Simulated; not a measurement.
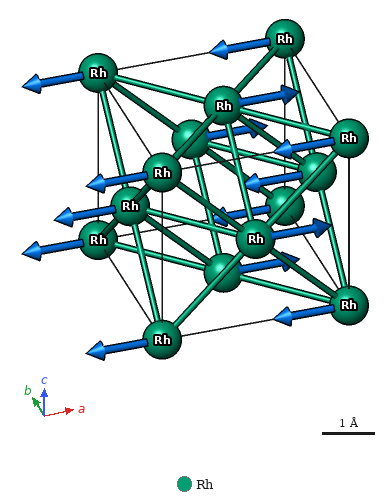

Phonons of a crystal of Rh, at the zone centre of a doubled cell. The levels lie at 179 (×2), 223 cm⁻¹. One mode is drawn. The blue arrows are the displacements of the atoms (eigenvector over the root of the mass), of arbitrary overall length and sign. Style: ball-and-stick. Shown: the conventional cell (2 times the calculation's cell), from a free direction. Lengths and directions refer to the drawn axes.

Computed with DFT PBE, scalar-relativistic, plane waves, PAW. (plane-wave cutoff 420 eV; k-point mesh 22 × 22 × 16; occupations gaussian; smearing width 0.15 eV; no spin polarisation)

**To which level does it belong?**

The level at 223 cm⁻¹. This is a non-degenerate mode, the highest level (the three translations aside). All motion is along a; atoms of one kind move against one another, with no net shift of their sublattice. It changes sign from one half of the doubled cell to the other: it belongs to the zone boundary, q = (0, 1/2, 1/2) in the reciprocal vectors of the undoubled cell.

Timing: the PBE phonon run behind this took 46 s (wall time) on 2 threads of Intel Xeon at 2.7 GHz, with a peak memory of 1.1 GiB. Command: `dft run input.yaml --threads 2 --pin off --max-ram 5120MiB --backend cpu --events-out ev --progress --plain --runs-dir out`. The host was shared, and the program was a development build.
